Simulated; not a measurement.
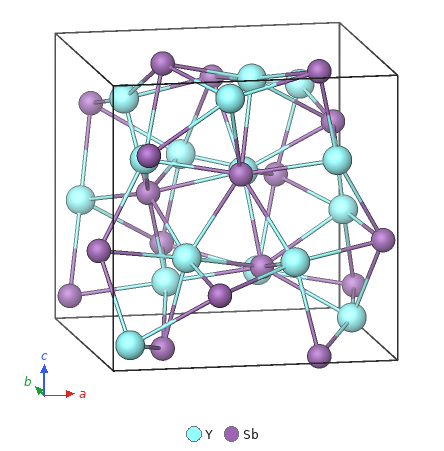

We look at a ball-and-stick model of the crystal slightly off an axis. The conventional unit cell is outlined; an atom on or near a face, edge or corner is repeated at each equivalent position.

Sticks mark Sb–Y up to 3.83 Å (cut-off distances).

The composition is Y4Sb3.

> Which atoms are bonded to Y?

Six Sb in a distorted octahedral arrangement.

> Describe the bonded network.

The bonds build a three-dimensional framework.

Its origin is a structure as deposited in the Crystallography Open Database. Earlier steps of the study may have refined or changed the cell and positions. The program was used for an electronic-structure calculation on it.

Time and hardware: the PBE single point behind this (14 atoms in its input) took 26 s (wall time) on one thread of Arm Neoverse V2, with a peak memory of 0.68 GiB. The host was shared, and the program was a development build.
